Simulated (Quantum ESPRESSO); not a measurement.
CrN: single-point calculation (part 1 of 3)

CrN (F-43m, 2 atoms in the cell), computed with Kohn-Sham DFT of a periodic cell, LDA, GBRV 1.5 LDA, spin-polarised (Quantum ESPRESSO 7.5).

The structure derives from a Materials Project entry.

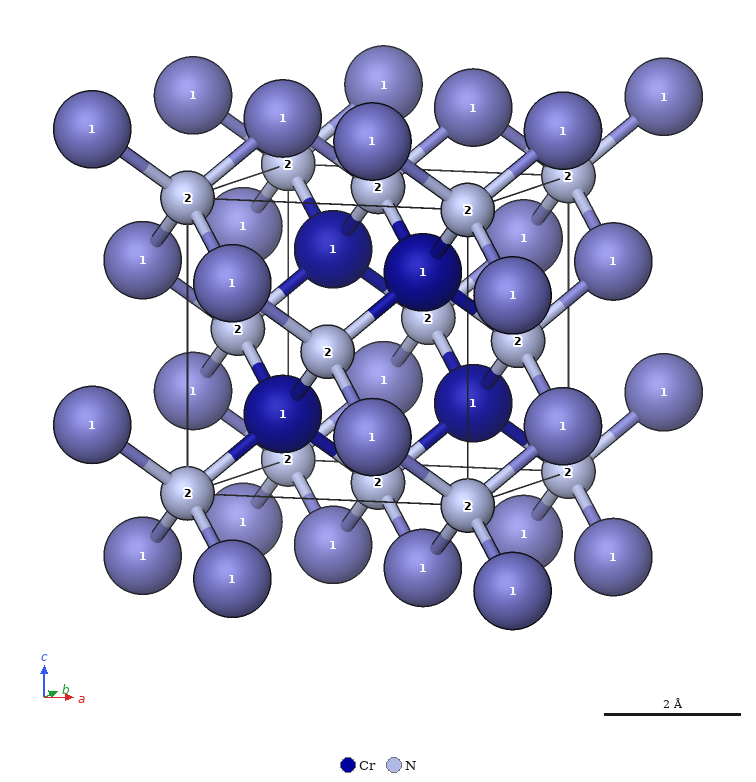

**Figure 1.** The structure (ball-and-stick view of the cell 4 times as large as that of the calculation, set on its symmetry axes, seen slightly off an axis; neighbours outside the cell are drawn fainter; atoms are numbered from 1 in the order of the input). An atom can appear more than once, as a periodic image. Near neighbours in the periodic cell (some may lie outside the picture): Cr has 4 N at 1.91 Å; N has 4 Cr at 1.91 Å.

Results in brief:

- outcome: converged
- space group (tolerance 0.01 Å): F-43m (216)
- electrons treated: 19
- free energy: −2662.8416 eV
- Fermi energy: 13.379 eV
- gap on the k-point mesh: none (metallic)
- net moment of the cell: 1.67 μB
- integrated absolute moment: 1.86 μB
- pressure: −17.31 GPa
- hardware: 2 threads of Intel Xeon @ 2.50GHz (Skylake/Cascade Lake), 16 GiB of memory available, shared host
- wall time: 14 s (CPU time 27 s)
- peak memory: 0.18 GiB

Remarks:

Notes on the run: negative rho. The cell is under a tension of 17.3 GPa at this level, so it is not at its volume of zero pressure.

The input:
```
&CONTROL
  calculation = 'scf'
  prefix = 'pwscf'
  outdir = './tmp'
  pseudo_dir = './pseudo'
  tstress = .true.
  disk_io = 'nowf'
/
&SYSTEM
  ibrav = 0
  nat = 2
  ntyp = 2
  ecutwfc = 45
  ecutrho = 360
  nbnd = 19
  occupations = 'smearing'
  smearing = 'fd'
  degauss = 0.00367493
  nspin = 2
  starting_magnetization(1) = 0.2143
  starting_magnetization(2) = 0
/
&ELECTRONS
  conv_thr = 4d-10
  electron_maxstep = 120
  mixing_beta = 0.3
/
ATOMIC_SPECIES
Cr    51.9961 cr_lda_v1.5.uspp.F.UPF
N     14.0070 n_lda_v1.2.uspp.F.UPF
CELL_PARAMETERS angstrom
   0.0000000000    2.1998582200    2.1998582200
   2.1998582200    0.0000000000    2.1998582200
   2.1998582200    2.1998582200    0.0000000000
ATOMIC_POSITIONS crystal
Cr     0.7500000000    0.7500000000    0.7500000000
N      0.0000000000    0.0000000000    0.0000000000
K_POINTS automatic
10 10 10 0 0 0
```

Launched with:
```bash
OMP_NUM_THREADS=1 mpirun -n 2 pw.x -nk 2 -in pw.in > pw.out
```

What the program printed:
```
This program is part of the open-source Quantum ESPRESSO suite
     for quantum simulation of materials; please cite
         "P. Giannozzi et al., J. Phys.:Condens. Matter 21 395502 (2009);
         "P. Giannozzi et al., J. Phys.:Condens. Matter 29 465901 (2017);
         "P. Giannozzi et al., J. Chem. Phys. 152 154105 (2020);
          URL
     in publications or presentations arising from this work. More details at

     Message from routine setup:
     using ibrav=0 with symmetry is DISCOURAGED, use correct ibrav instead

     K-points division:     npool     =       2
     Subspace diagonalization in iterative solution of the eigenvalue problem:
     a serial algorithm will be used

     G-vector sticks info
     --------------------
     sticks:   dense  smooth     PW     G-vecs:    dense   smooth      PW
     Sum         847     433    139                16529     5961    1067

     Using Slab Decomposition

     bravais-lattice index     =            0
     lattice parameter (alat)  =       5.8791  a.u.
     unit-cell volume          =     143.6847 (a.u.)^3
     number of atoms/cell      =            2
     number of atomic types    =            2
     number of electrons       =        19.00
     number of Kohn-Sham states=           19
     kinetic-energy cutoff     =      45.0000  Ry
     charge density cutoff     =     360.0000  Ry
     scf convergence threshold =      4.0E-10
     mixing beta               =       0.3000
     number of iterations used =            8  plain     mixing
     Exchange-correlation= SLA  PZ   NOGX NOGC
                           (   1   1   0   0   0   0   0)

     celldm(1)=   5.879069  celldm(2)=   0.000000  celldm(3)=   0.000000
     celldm(4)=   0.000000  celldm(5)=   0.000000  celldm(6)=   0.000000

     crystal axes: (cart. coord. in units of alat)
               a(1) = (   0.000000   0.707107   0.707107 )
               a(2) = (   0.707107   0.000000   0.707107 )
               a(3) = (   0.707107   0.707107   0.000000 )

     reciprocal axes: (cart. coord. in units 2 pi/alat)
               b(1) = ( -0.707107  0.707107  0.707107 )
               b(2) = (  0.707107 -0.707107  0.707107 )
               b(3) = (  0.707107  0.707107 -0.707107 )

     PseudoPot. # 1 for Cr read from file:
     cr_lda_v1.5.uspp.F.UPF
     Pseudo is Ultrasoft + core correction, Zval = 14.0
     Generated by new atomic code, or converted to UPF format
     Using radial grid of  857 points,  6 beta functions with:
                l(1) =   0
                l(2) =   0
                l(3) =   1
                l(4) =   1
                l(5) =   2
                l(6) =   2
     Q(r) pseudized with  8 coefficients,  rinner =    0.950   0.950   0.950
                                                       0.950   0.950

     PseudoPot. # 2 for N  read from file:
     n_lda_v1.2.uspp.F.UPF
     Pseudo is Ultrasoft + core correction, Zval =  5.0
     Generated by new atomic code, or converted to UPF format
     Using radial grid of  729 points,  4 beta functions with:
                l(1) =   0
                l(2) =   0
                l(3) =   1
                l(4) =   1
     Q(r) pseudized with  8 coefficients,  rinner =    0.900   0.900   0.900

     atomic species   valence    mass     pseudopotential
     Cr               14.00    51.99610     Cr( 1.00)
     N                 5.00    14.00700     N ( 1.00)

     Starting magnetic structure
     atomic species   magnetization
     Cr              0.214
     N               0.000

     24 Sym. Ops. (no inversion) found

   Cartesian axes

     site n.     atom                  positions (alat units)
         1        Cr     tau(   1) = (   1.0606602   1.0606602   1.0606602  )
         2        N      tau(   2) = (   0.0000000   0.0000000   0.0000000  )

     number of k points=    47  Fermi-Dirac smearing, width (Ry)=  0.0037
                       cart. coord. in units 2pi/alat
        k(    1) = (   0.0000000   0.0000000   0.0000000), wk =   0.0010000
        k(    2) = (   0.0707107   0.0707107  -0.0707107), wk =   0.0080000
        k(    3) = (   0.1414214   0.1414214  -0.1414214), wk =   0.0080000
        k(    4) = (   0.2121320   0.2121320  -0.2121320), wk =   0.0080000
        k(    5) = (   0.2828427   0.2828427  -0.2828427), wk =   0.0080000
        k(    6) = (  -0.3535534  -0.3535534   0.3535534), wk =   0.0040000
        k(    7) = (   0.1414214  -0.0000000   0.0000000), wk =   0.0060000
        k(    8) = (   0.2121320   0.0707107  -0.0707107), wk =   0.0240000
        k(    9) = (   0.2828427   0.1414214  -0.1414214), wk =   0.0240000
        k(   10) = (   0.3535534   0.2121320  -0.2121320), wk =   0.0240000
        k(   11) = (  -0.2828427  -0.4242641   0.4242641), wk =   0.0240000
        k(   12) = (  -0.2121320  -0.3535534   0.3535534), wk =   0.0240000
        k(   13) = (  -0.1414214  -0.2828427   0.2828427), wk =   0.0240000
        k(   14) = (  -0.0707107  -0.2121320   0.2121320), wk =   0.0240000
        k(   15) = (   0.0000000  -0.1414214   0.1414214), wk =   0.0120000
        k(   16) = (   0.2828427  -0.0000000   0.0000000), wk =   0.0060000
        k(   17) = (   0.3535534   0.0707107  -0.0707107), wk =   0.0240000
        k(   18) = (   0.4242641   0.1414214  -0.1414214), wk =   0.0240000
        k(   19) = (  -0.2121320  -0.4949747   0.4949747), wk =   0.0240000
        k(   20) = (  -0.1414214  -0.4242641   0.4242641), wk =   0.0240000
        k(   21) = (  -0.0707107  -0.3535534   0.3535534), wk =   0.0240000
        k(   22) = (   0.0000000  -0.2828427   0.2828427), wk =   0.0120000
        k(   23) = (   0.4242641   0.0000000  -0.0000000), wk =   0.0060000
        k(   24) = (   0.4949747   0.0707107  -0.0707107), wk =   0.0240000
        k(   25) = (  -0.1414214  -0.5656854   0.5656854), wk =   0.0240000
        k(   26) = (  -0.0707107  -0.4949747   0.4949747), wk =   0.0240000
        k(   27) = (  -0.0000000  -0.4242641   0.4242641), wk =   0.0120000
        k(   28) = (   0.5656854  -0.0000000   0.0000000), wk =   0.0060000
        k(   29) = (  -0.0707107  -0.6363961   0.6363961), wk =   0.0240000
        k(   30) = (   0.0000000  -0.5656854   0.5656854), wk =   0.0120000
        k(   31) = (  -0.7071068   0.0000000   0.0000000), wk =   0.0030000
        k(   32) = (   0.2828427   0.1414214   0.0000000), wk =   0.0240000
        k(   33) = (   0.3535534   0.2121320  -0.0707107), wk =   0.0480000
        k(   34) = (  -0.2828427  -0.4242641   0.5656854), wk =   0.0480000
        k(   35) = (  -0.2121320  -0.3535534   0.4949747), wk =   0.0240000
        k(   36) = (   0.4242641   0.1414214  -0.0000000), wk =   0.0240000
        k(   37) = (  -0.2121320  -0.4949747   0.6363961), wk =   0.0480000
        k(   38) = (  -0.1414214  -0.4242641   0.5656854), wk =   0.0480000
        k(   39) = (  -0.0707107  -0.3535534   0.4949747), wk =   0.0480000
        k(   40) = (   0.0000000  -0.2828427   0.4242641), wk =   0.0240000
        k(   41) = (  -0.1414214  -0.5656854   0.7071068), wk =   0.0240000
        k(   42) = (  -0.0707107  -0.4949747   0.6363961), wk =   0.0480000
        k(   43) = (  -0.0000000  -0.4242641   0.5656854), wk =   0.0240000
        k(   44) = (  -0.7071068   0.1414214   0.0000000), wk =   0.0120000
        k(   45) = (  -0.1414214  -0.4242641   0.7071068), wk =   0.0240000
        k(   46) = (  -0.0707107  -0.3535534   0.6363961), wk =   0.0240000
        k(   47) = (  -0.7071068   0.2828427   0.0000000), wk =   0.0120000

     Dense  grid:    16529 G-vectors     FFT dimensions: (  36,  36,  36)

     Smooth grid:     5961 G-vectors     FFT dimensions: (  25,  25,  25)

     Check: negative core charge=   -0.000009
     Generating pointlists ...
     new r_m :   0.2526 (alat units)  1.4851 (a.u.) for type    1
     new r_m :   0.2526 (alat units)  1.4851 (a.u.) for type    2

     Initial potential from superposition of free atoms

     starting charge      18.0000, renormalised to      19.0000

     negative rho (up, down):  4.505E-04 2.897E-04
     Starting wfcs are   14 randomized atomic wfcs +    5 random wfcs

     Self-consistent Calculation

     iteration #  1     ecut=    45.00 Ry     beta= 0.30
     Davidson diagonalization with overlap
     ethr =  1.00E-02,  avg # of iterations =  5.2

     negative rho (up, down):  4.490E-04 5.012E-04

     total energy              =    -195.09506310 Ry
     estimated scf accuracy    <       2.45356173 Ry

     total magnetization       =     1.56 Bohr mag/cell
     absolute magnetization    =     1.57 Bohr mag/cell

     iteration #  2     ecut=    45.00 Ry     beta= 0.30
     Davidson diagonalization with overlap
     ethr =  1.00E-02,  avg # of iterations =  1.9

     negative rho (up, down):  2.726E-04 5.370E-04

     total energy              =    -195.59380919 Ry
     estimated scf accuracy    <       0.66393003 Ry

     total magnetization       =     1.87 Bohr mag/cell
     absolute magnetization    =     2.18 Bohr mag/cell

     iteration #  3     ecut=    45.00 Ry     beta= 0.30
     Davidson diagonalization with overlap
     ethr =  3.49E-03,  avg # of iterations =  1.0

     negative rho (up, down):  7.561E-05 6.878E-04

     total energy              =    -195.70579725 Ry
     estimated scf accuracy    <       0.04211167 Ry

     total magnetization       =     1.94 Bohr mag/cell
     absolute magnetization    =     2.10 Bohr mag/cell

     iteration #  4     ecut=    45.00 Ry     beta= 0.30
     Davidson diagonalization with overlap
     ethr =  2.22E-04,  avg # of iterations =  1.8

     negative rho (up, down):  0.000E+00 7.942E-04

     total energy              =    -195.71287455 Ry
     estimated scf accuracy    <       0.01014721 Ry

     total magnetization       =     1.91 Bohr mag/cell
     absolute magnetization    =     2.11 Bohr mag/cell

     iteration #  5     ecut=    45.00 Ry     beta= 0.30
     Davidson diagonalization with overlap
     ethr =  5.34E-05,  avg # of iterations =  1.9

     negative rho (up, down):  0.000E+00 8.408E-04

     total energy              =    -195.71458150 Ry
     estimated scf accuracy    <       0.00183124 Ry

     total magnetization       =     1.85 Bohr mag/cell
     absolute magnetization    =     2.04 Bohr mag/cell

     iteration #  6     ecut=    45.00 Ry     beta= 0.30
     Davidson diagonalization with overlap
     ethr =  9.64E-06,  avg # of iterations =  2.3

     negative rho (up, down):  0.000E+00 8.320E-04

     total energy              =    -195.71516196 Ry
     estimated scf accuracy    <       0.00048434 Ry

     total magnetization       =     1.78 Bohr mag/cell
     absolute magnetization    =     1.98 Bohr mag/cell

     iteration #  7     ecut=    45.00 Ry     beta= 0.30
     Davidson diagonalization with overlap
     ethr =  2.55E-06,  avg # of iterations =  1.7

     negative rho (up, down):  0.000E+00 8.084E-04

     total energy              =    -195.71513148 Ry
     estimated scf accuracy    <       0.00048478 Ry

     total magnetization       =     1.75 Bohr mag/cell
     absolute magnetization    =     1.95 Bohr mag/cell

     iteration #  8     ecut=    45.00 Ry     beta= 0.30
     Davidson diagonalization with overlap
     ethr =  2.55E-06,  avg # of iterations =  1.0

     negative rho (up, down):  0.000E+00 7.944E-04

     total energy              =    -195.71523090 Ry
     estimated scf accuracy    <       0.00004328 Ry

     total magnetization       =     1.71 Bohr mag/cell
     absolute magnetization    =     1.91 Bohr mag/cell

     iteration #  9     ecut=    45.00 Ry     beta= 0.30
     Davidson diagonalization with overlap
     ethr =  2.28E-07,  avg # of iterations =  1.1

     negative rho (up, down):  0.000E+00 7.848E-04

     total energy              =    -195.71523153 Ry
     estimated scf accuracy    <       0.00003538 Ry

     total magnetization       =     1.70 Bohr mag/cell
     absolute magnetization    =     1.89 Bohr mag/cell

     iteration # 10     ecut=    45.00 Ry     beta= 0.30
     Davidson diagonalization with overlap
     ethr =  1.86E-07,  avg # of iterations =  1.0

     negative rho (up, down):  0.000E+00 7.814E-04

     total energy              =    -195.71524578 Ry
     estimated scf accuracy    <       0.00000228 Ry

     total magnetization       =     1.67 Bohr mag/cell
     absolute magnetization    =     1.87 Bohr mag/cell

     iteration # 11     ecut=    45.00 Ry     beta= 0.30
     Davidson diagonalization with overlap
     ethr =  1.20E-08,  avg # of iterations =  1.6

     negative rho (up, down):  0.000E+00 7.826E-04

     total energy              =    -195.71524992 Ry
     estimated scf accuracy    <       0.00000016 Ry

     total magnetization       =     1.66 Bohr mag/cell
     absolute magnetization    =     1.85 Bohr mag/cell

     iteration # 12     ecut=    45.00 Ry     beta= 0.30
     Davidson diagonalization with overlap
     ethr =  8.51E-10,  avg # of iterations =  1.9

     negative rho (up, down):  0.000E+00 7.827E-04

     total energy              =    -195.71525025 Ry
     estimated scf accuracy    <          2.1E-09 Ry

     total magnetization       =     1.67 Bohr mag/cell
     absolute magnetization    =     1.86 Bohr mag/cell

     iteration # 13     ecut=    45.00 Ry     beta= 0.30
     Davidson diagonalization with overlap
     ethr =  1.12E-11,  avg # of iterations =  2.1

     negative rho (up, down):  0.000E+00 7.827E-04

     total energy              =    -195.71525025 Ry
     estimated scf accuracy    <          6.8E-10 Ry

     total magnetization       =     1.67 Bohr mag/cell
     absolute magnetization    =     1.86 Bohr mag/cell

     iteration # 14     ecut=    45.00 Ry     beta= 0.30
     Davidson diagonalization with overlap
     ethr =  3.60E-12,  avg # of iterations =  1.1

     negative rho (up, down):  0.000E+00 7.826E-04

     Magnetic moment per site  (integrated on atomic sphere of radius R)
     atom   1 (R=0.253)  charge= 10.7396  magn=  1.4123
     atom   2 (R=0.253)  charge=  4.0969  magn= -0.0841

     End of self-consistent calculation

 ------ SPIN UP ------------

          k = 0.0000 0.0000 0.0000 (   725 PWs)   bands (ev):

   -58.9165 -30.5477 -30.5477 -30.5477  -2.9699   7.7121   7.7121   7.7121
    12.2363  12.2363  16.0538  17.4493  17.4493  17.4493  28.4031  28.4031
    28.4031  33.1783  34.3838

          k = 0.0707 0.0707-0.0707 (   728 PWs)   bands (ev):

   -58.9148 -30.5632 -30.5499 -30.5499  -2.8445   7.5455   7.7755   7.7755
    12.2002  12.2002  16.3376  17.2750  17.3633  17.3633  27.2496  28.5731
    28.5731  32.9882  33.6505

          k = 0.1414 0.1414-0.1414 (   733 PWs)   bands (ev):

   -58.9103 -30.6035 -30.5558 -30.5558  -2.5095   7.2039   7.9300   7.9300
    12.1608  12.1608  15.8780  17.0885  17.0885  17.9726  25.3015  28.8023
    28.8023  32.8974  33.1447

          k = 0.2121 0.2121-0.2121 (   748 PWs)   bands (ev):

   -58.9048 -30.6531 -30.5631 -30.5631  -2.0828   6.9491   8.0901   8.0901
    12.2473  12.2473  14.6990  16.6322  16.6322  19.3685  23.7350  28.6266
    28.6266  32.7666  33.9255

          k = 0.2828 0.2828-0.2828 (   739 PWs)   bands (ev):

   -58.9003 -30.6929 -30.5690 -30.5690  -1.7291   6.8882   8.1869   8.1869
    12.4739  12.4739  13.6207  16.1292  16.1292  20.5043  22.8934  28.2866
    28.2866  32.5667  35.6846

          k =-0.3536-0.3536 0.3536 (   754 PWs)   bands (ev):

   -58.8986 -30.7080 -30.5712 -30.5712  -1.5926   6.9083   8.2149   8.2149
    12.6163  12.6163  13.1734  15.8876  15.8876  20.8713  22.7270  28.1419
    28.1419  32.4523  37.1663

          k = 0.1414-0.0000 0.0000 (   733 PWs)   bands (ev):

   -58.9142 -30.5631 -30.5533 -30.5533  -2.8028   7.4605   7.8169   7.8169
    12.0690  12.2962  16.5075  17.2012  17.2012  17.3848  27.6413  28.2712
    28.2712  31.4828  35.1167

          k = 0.2121 0.0707-0.0707 (   729 PWs)   bands (ev):

   -58.9107 -30.5931 -30.5601 -30.5579  -2.5379   7.1816   7.9428   7.9658
    11.9259  12.3378  16.2800  16.8739  17.0339  17.8190  26.1115  28.3258
    28.6210  30.8406  34.6097

          k = 0.2828 0.1414-0.1414 (   737 PWs)   bands (ev):

   -58.9055 -30.6381 -30.5678 -30.5652  -2.1417   6.9492   8.0696   8.1428
    11.9277  12.4188  15.0913  16.4130  16.7422  19.1301  24.4256  28.3839
    28.4163  31.7234  34.2494

          k = 0.3536 0.2121-0.2121 (   736 PWs)   bands (ev):

   -58.9007 -30.6796 -30.5738 -30.5733  -1.7637   6.9062   8.1368   8.2648
    12.1626  12.5759  13.8503  15.9447  16.2529  20.4600  23.2729  28.0256
    28.2835  32.8533  34.5399

          k =-0.2828-0.4243 0.4243 (   734 PWs)   bands (ev):

   -58.8980 -30.7019 -30.5804 -30.5746  -1.5554   6.9869   8.1411   8.3066
    12.4683  12.6241  13.1496  15.7583  15.7692  21.2063  22.7905  27.7486
    28.2186  33.1238  36.0043

          k =-0.2121-0.3536 0.3536 (   738 PWs)   bands (ev):

   -58.8986 -30.6969 -30.5823 -30.5712  -1.6005   6.9916   8.1196   8.2827
    12.3925  12.6236  13.3052  15.6270  16.0513  21.1136  22.8226  27.5787
    28.4064  33.3570  35.6614

          k =-0.1414-0.2828 0.2828 (   740 PWs)   bands (ev):

   -58.9022 -30.6666 -30.5785 -30.5645  -1.8807   6.9534   8.0868   8.1908
    12.0961  12.5255  14.2202  15.9237  16.5905  20.1499  23.4986  27.4862
    28.9508  33.3703  33.7313

          k =-0.0707-0.2121 0.2121 (   734 PWs)   bands (ev):

   -58.9073 -30.6228 -30.5701 -30.5568  -2.2832   7.0651   8.0072   8.0311
    11.9776  12.3483  15.5107  16.3357  17.0670  18.7682  24.8457  27.4594
    29.7006  31.6616  33.6753

          k = 0.0000-0.1414 0.1414 (   729 PWs)   bands (ev):

   -58.9122 -30.5832 -30.5593 -30.5513  -2.6492   7.3271   7.8629   7.8819
    12.0547  12.2651  16.4442  16.7513  17.3309  17.6428  26.4091  27.7552
    29.3443  31.9882  33.0347

          k = 0.2828-0.0000 0.0000 (   725 PWs)   bands (ev):
```
